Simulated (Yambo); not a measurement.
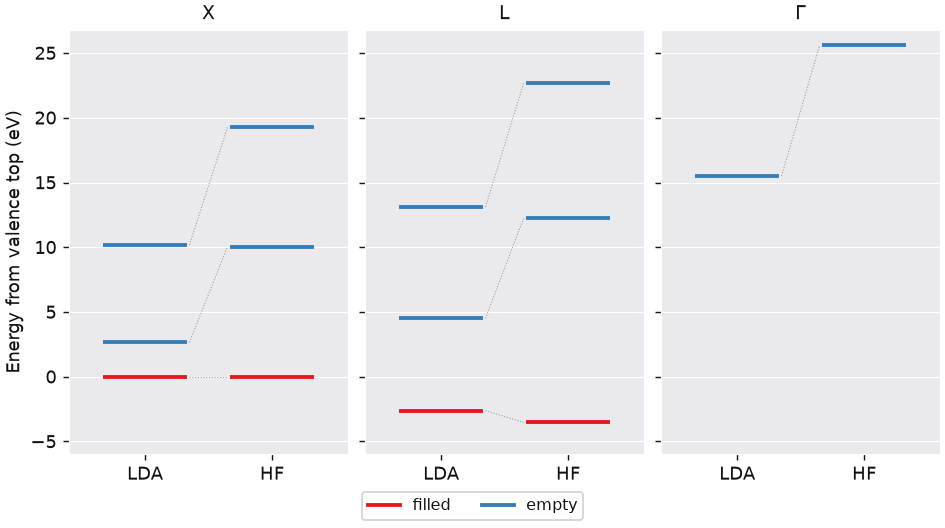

Levels at X, L and Γ in LDA and in HF, each set counted from its own valence top. Only the states that were corrected are drawn, so degenerate partners can be missing.

System: rocksalt LiH, space group Fm-3m (No. 225), 2 atoms in the primitive cell; cubic a = 4.074 Å. Starting point: LDA, PseudoDojo 0.4.1 SR LDA standard, no spin polarisation, no spin-orbit coupling, 6×6×6 k mesh, 1007 eV cutoff, fixed occupations (Yambo). Many-body step: HF with cutoff of exchange and Vxc 74 Ry.

### What does HF do to the gap?

Over the k points that were corrected, the smallest gap goes from 2.66 eV in LDA (direct at X) to 10.04 eV in HF (direct at X), a change of +7.38 eV (+277 %).

### Is the correction a rigid shift of the empty levels?

Counted from the valence top, the lowest empty level moves by +7.38 eV at X, +7.72 eV at L and +10.10 eV at Γ; over the 16 points that were corrected the shifts run from +7.38 to +10.10 eV: a spread of 2.72 eV on a mean of 8.29 eV, so one scissor shift doesn't describe this level. Only two empty levels a point were corrected, so a higher one could drop under them. The top filled level also moves against the valence top, by −2.42 eV at Γ.

| k point | LDA direct gap (eV) | HF direct gap (eV) |
| --- | --- | --- |
| X | 2.66 | 10.04 |
| L | 7.14 | 15.76 |
| Γ | 20.88 | 33.41 |

Hartree-Fock has no screening and overstates gaps by far. The k mesh is coarse (spacing up to 0.45 Å⁻¹), so the values aren't converged.

Timing: the Yambo run behind this (2 atoms in its input) took 1.6 s of wall time on one thread of Arm Neoverse V2. The host was shared with other jobs, which can slow a run. The ground-state run before it isn't counted.
